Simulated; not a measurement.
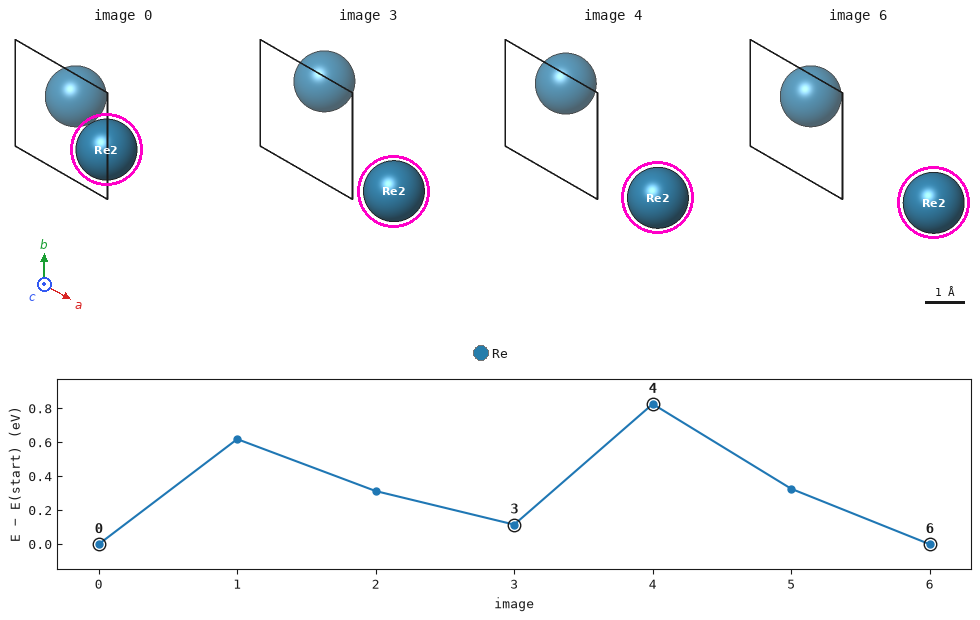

A search for the minimum-energy path of a 2-atom cell of Re (set up in P6_3/mmc) by the nudged elastic band. Images are numbered from 0 (start) to 6 (end). A spheres-only model of the simulation cell (origin moved), seen along the c axis. The moving atom is ringed, with any periodic copies.

Theory: DFT, LDA, PAW with the program's default frozen-core files, scalar-relativistic. Set-up: plane-wave cutoff 420 eV; k-point mesh 9 × 9 × 5; Fermi-Dirac smearing 0.05 eV; 5 movable images; climbing image.

Read off the barrier and say what moves.

Answer. The barrier is about 0.83 eV in both directions, with image 4 at the top; the ends have the same energy. The profile has 2 maxima (images 1, 4) with a dip at image 3 (+0.12 eV), so the process runs in steps. The path has more than one stage, and so few images may leave a stage unresolved. A Re atom travels furthest, 2.76 Å from end to end, along +a, on a path that bends up to 0.38 Å away from the straight line. At the highest image its nearest neighbour (Re) is 2.52 Å away, against 2.74 Å at the start, and the surrounding atoms stand up to 0.33 Å off the mean of their end positions. The band converged in 10 iterations. The largest component of the band force went from 3.1 to 0.028 eV/Å. The climbing image converged on the top of the path.

Cost: 2.6 min on 4 threads of Arm Neoverse V2, with other jobs on the host, peak memory 1.2 GiB.
